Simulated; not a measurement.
Consider Y.

```cif
data_structure
_symmetry_space_group_name_H-M 'P 1'
_symmetry_Int_Tables_number 1
_cell_length_a 5.1040
_cell_length_b 5.1040
_cell_length_c 5.1040
_cell_angle_alpha 90.000
_cell_angle_beta 90.000
_cell_angle_gamma 90.000
_cell_volume 132.96
loop_
_atom_site_label
_atom_site_type_symbol
_atom_site_fract_x
_atom_site_fract_y
_atom_site_fract_z
_atom_site_occupancy
Y1 Y 0.00000 0.00000 0.00000 1
Y2 Y 0.50000 0.50000 0.00000 1
Y3 Y 0.50000 0.00000 0.50000 1
Y4 Y 0.00000 0.50000 0.50000 1
```

Space group Fm-3m; a cell that goes back to a database of computed crystals (as listed there, or changed since), not necessarily the ambient phase.

Method: Kohn-Sham DFT of a periodic cell, PBE, spin-orbit coupling, built-in PAW.

Q: Predict the valence pseudo-density and electron localisation function between the atoms.

A: Y–Y (3.61 Å): ρ is about 0.1 e/Å³ halfway; the ELF is about 0.25 at the midpoint: no shared electron pair shows on this line.
The ELF has a maximum of about 0.75 in the space between the atoms, 2.5 Å from six Y atoms, on no atom or two-centre bond.

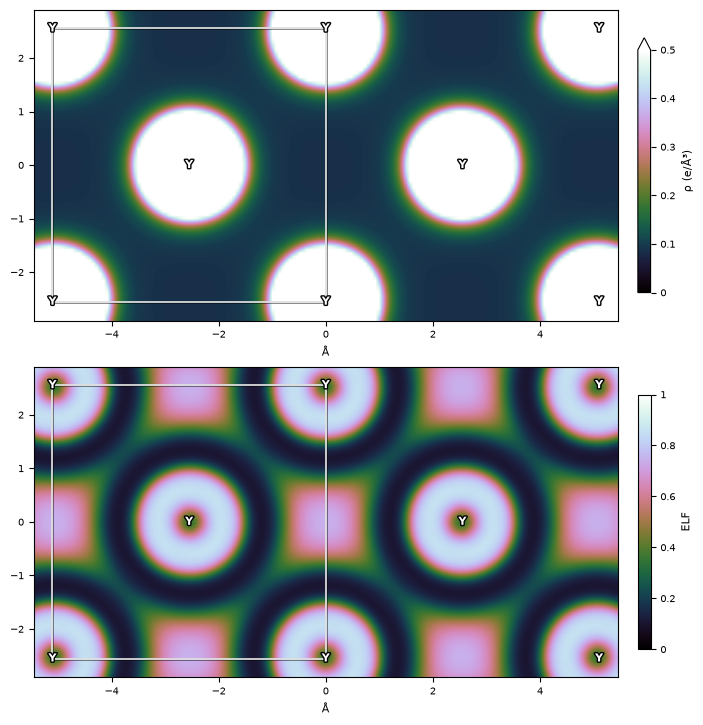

Computed valence pseudo-density and electron localisation function on the (010) plane of the conventional cell, in this order. 

Core electrons are frozen (PAW), and the valence fields are smoothed inside the atomic spheres.

Timing: the run behind this took 4.4 s of wall time on 2 threads of Arm Neoverse V1. The host was shared, so the time is rough. The program was a development build.
